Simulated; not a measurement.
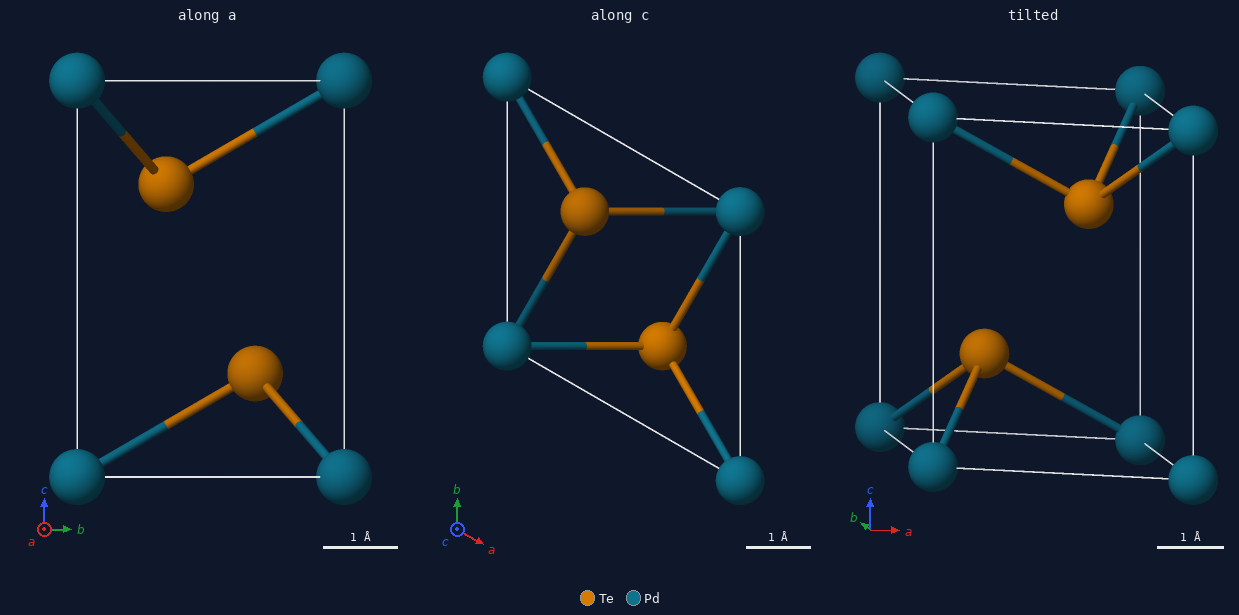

This ball-and-stick model is shown along the a axis, along the c axis and slightly off an axis. The frame is the conventional unit cell; atoms at its boundary are shown with their periodic copies.

Describe the crystal.

- Chemical formula Te₂Pd.
- The atoms follow space group P-3m1 (No. 164); the Bravais lattice is primitive hexagonal.
- The arrangement is known as cadmium iodide (CdI₂, 1T) type.
- One cell contains 2 Te, 1 Pd, 3 atoms in all.
- Te sits among three Pd in a trigonal pyramidal arrangement at about 2.8 Å. Around each Pd lie six Te in a distorted octahedral arrangement at about 2.8 Å.
- The contacts within bonding distance build Te2Pd layers parallel to (001).

Provenance: a structure listed in the Materials Project. Earlier steps of the study may have refined or changed the cell and positions. It was set up as input for a calculation with the program.

Timing: the PBE single point behind this (3 atoms in its input) lasted 2.6 s of wall time on one thread (processor not recorded). Command: `dft run input.yaml --threads 1 --pin off --max-ram 1331MiB --backend cpu --events-out ev --progress --plain --runs-dir out`. The program was a development build.
